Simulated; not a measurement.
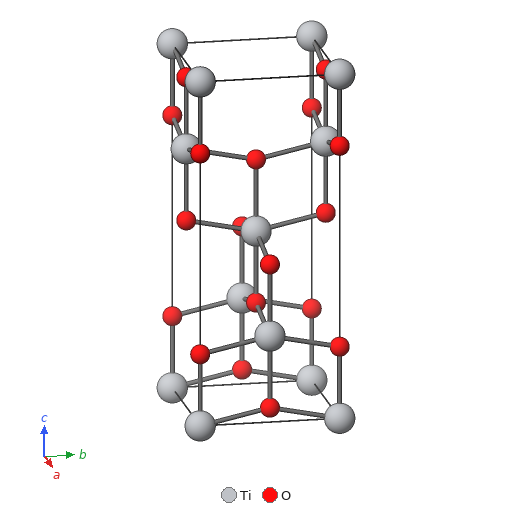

System: TiO₂, space group I4_1/amd (No. 141). The picture shows the conventional cell.

Structure:
```xyz
6
Lattice="-1.8921 1.8921 4.7573 1.8921 -1.8921 4.7573 1.8921 1.8921 -4.7573" Properties=species:S:1:pos:R:3 pbc="T T T"
Ti    0.0000    1.8921    2.3786
Ti    0.0000    0.0000    0.0000
O     0.0000    0.0000    7.5346
O     0.0000    1.8921    0.3987
O     0.0000    1.8921    4.3586
O     0.0000    0.0000    1.9800
```

Computed with an electronic-structure code: plane-wave DFT, no spin polarisation; energies at scaled volumes of the given cell, shape and fractions fixed, counted from the fit's minimum, third-order Birch-Murnaghan fit. Level: r2SCAN with rVV10.

k mesh 10×10×10; occupations Fermi–Dirac; smearing width 0.05 eV; potentials built-in PAW; wave cutoff 500 eV; density cutoff 2500 eV.

Describe the result: the energy and pressure against volume. The volume takes the values 10.67, 10.90, 11.13, 11.35, 11.58, 11.81, 12.04 Å³/atom.

A third-order Birch–Murnaghan fit gives V0 = 11.32 Å³/atom, B0 = 232 GPa and B′ = 4.2. The energy is 29.63 meV/atom at volume 10.67 Å³/atom and 29.34 meV/atom at 12.04 Å³/atom; the lowest computed point is at volume 11.35 Å³/atom (0.07 meV/atom), and no other minimum shows. The pressure falls from 15.44 GPa at volume 10.67 Å³/atom to −12.46 GPa at 12.04 Å³/atom, and changes sign near 11.32 Å³/atom.

| volume (Å³/atom) | energy (meV/atom) | pressure (GPa) |
| --- | --- | --- |
| 10.67 | 29.63 | 15.44 |
| 10.90 | 12.04 | 9.49 |
| 11.13 | 2.46 | 4.14 |
| 11.35 | 0.07 | −0.69 |
| 11.58 | 4.18 | −5.03 |
| 11.81 | 14.13 | −8.94 |
| 12.04 | 29.34 | −12.46 |

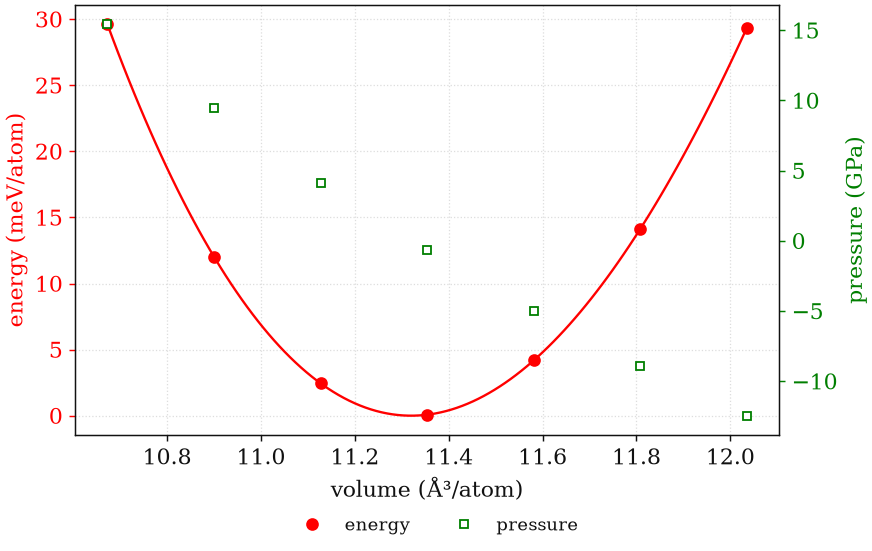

Note: the atomic fractions, and in a volume scan the shape, are frozen while scaling, which makes layered, chain and framework solids too stiff.

Timing: the run behind this (6 atoms in its input) needed 1.9 min (wall time) on 2 threads of Arm Neoverse V2. The host was shared with other jobs. The program was a development build.
